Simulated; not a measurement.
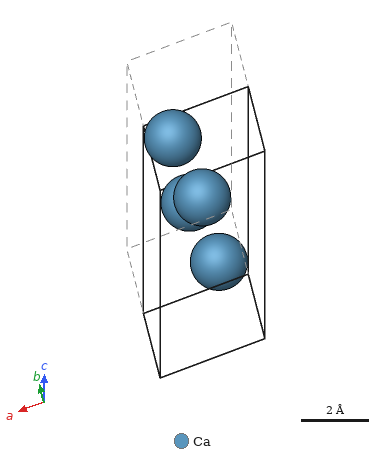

The image is a spheres-only drawing of a crystal, viewed from a general direction. The solid frame is a single conventional unit cell within a 1×2×1 block.

Describe the arrangement of the atoms.

- The element is calcium.
- It is primitive hexagonal, space group P6_3/mmc (No. 194).
- Among the common structure types it is hexagonal close-packed (Mg type).
- The cell holds two atoms.
- The neighbours of Ca are twelve Ca in an anticuboctahedral arrangement at about 4.0 Å.

The cell started as a measured structure from the Crystallography Open Database. Earlier steps of the study may have refined or changed the cell and positions. It was run through an electronic-structure code as a DFT input.

The LDA single point behind this (2 atoms in its input) took 6.3 s of wall time on one thread (processor not recorded). The program was a development build.
